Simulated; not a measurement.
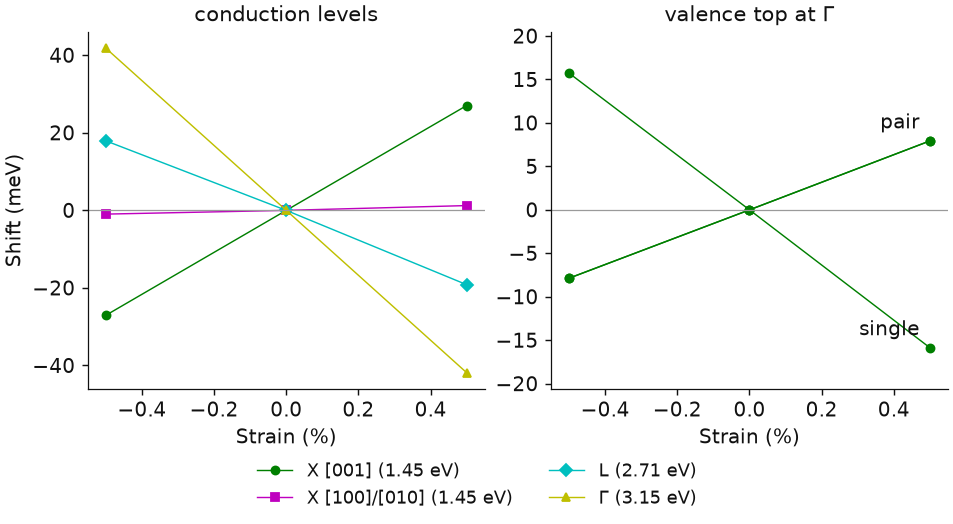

Shifts of the lowest conduction level at the points named, against the centre of the valence top at Γ (unstrained energies in the legend), and the splitting of that top about its centre. Directions are on the cubic axes.

System: zincblende AlP, space group F-43m (No. 216), 2 atoms in the primitive cell, in a cell relaxed beforehand; cubic a = 5.470 Å. Here the cell is stretched along z by ±0.5 %, with x and y held, and the atoms are carried along without relaxing. Method: PBEsol, built-in PAW set, no spin polarisation, no spin-orbit coupling, 8×8×8 k mesh, 420 eV cutoff, fixed occupations.

Q: How fast does each conduction level move?

A: For each 1 % of strain: +54 meV at X [001], +2 meV at X [100]/[010], −37 meV at L and −84 meV at Γ.

Q: What shear deformation potential follows for the X valleys?

A: For the X valleys E[001] − E[100] = Ξu (εzz − εxx), and the splitting is +52 meV for 1 %, so Ξu = 5.2 eV.

Q: How does the valence top split?

A: The threefold valence top splits at 47 meV for each 1 % of strain; under tension the single level lies below the pair. With E(single) − E(pair) = 3b (εzz − εxx), b = −1.58 eV.

The PAW data sets were made with another functional. LDA, GGA and most meta-GGA functionals understate gaps. Spin-orbit coupling, left out here, splits this threefold top even without strain.

Cost: 3 timed runs behind this (inputs of 2 atoms) needed 0.92 to 1.6 s of wall time each, on one thread of Intel Xeon 6975P-C (Granite Rapids). Launch command: `dft run input.yaml --threads 1 --pin off --max-ram 3072MiB --backend cpu --events-out ev --progress --plain --runs-dir out`. The hosts were shared, and the program was a development build.
